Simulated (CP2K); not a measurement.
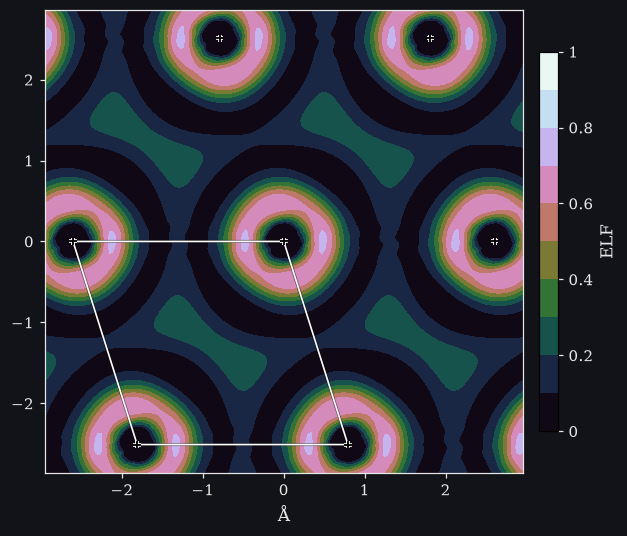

The ELF of the up spins on a plane through atoms (crosses mark nuclei in the plane).

These are results of Kohn-Sham DFT of a periodic cell, PBEsol, GTH-PBE with UZH-TZVP basis in CP2K 2026.2, not measurements.

Candidates:
A. Al, a = 4.05 Å, b = 4.05 Å, c = 4.05 Å, α = 90.00°, β = 90.00°, γ = 90.00°. Space group Fm-3m.
B. V, a = 2.59 Å, b = 2.60 Å, c = 2.63 Å, α = 107.53°, β = 110.26°, γ = 109.37°. Space group P-1; changed on purpose from its base cell (cell strained at random at fixed volume); computed pressure about −11 GPa in this cell; spin-polarised, but the moments vanished.
C. CoO, a = 3.20 Å, b = 3.20 Å, c = 7.70 Å, α = 90.00°, β = 90.00°, γ = 120.00°. Space group R3m; a cell that goes back to a database of computed crystals (as listed there, or changed since), not necessarily the ambient phase; computed pressure about −5 GPa in this cell; spin-polarised.

Which candidate gave the map?

Candidate B: V on the (100) plane of the conventional cell, which holds V. V–V (2.60 Å): the ELF is about 0.10 at the midpoint.

Timing: 3 timed runs behind this took 47 s to 9.2 min of wall time each, on one thread of Arm Neoverse V1 or Arm Neoverse V2. Launch command of the longest: `OMP_NUM_THREADS=1 cp2k.psmp -i v_scf.inp -o v_scf.out`. The hosts were shared with other jobs, which can slow a run.
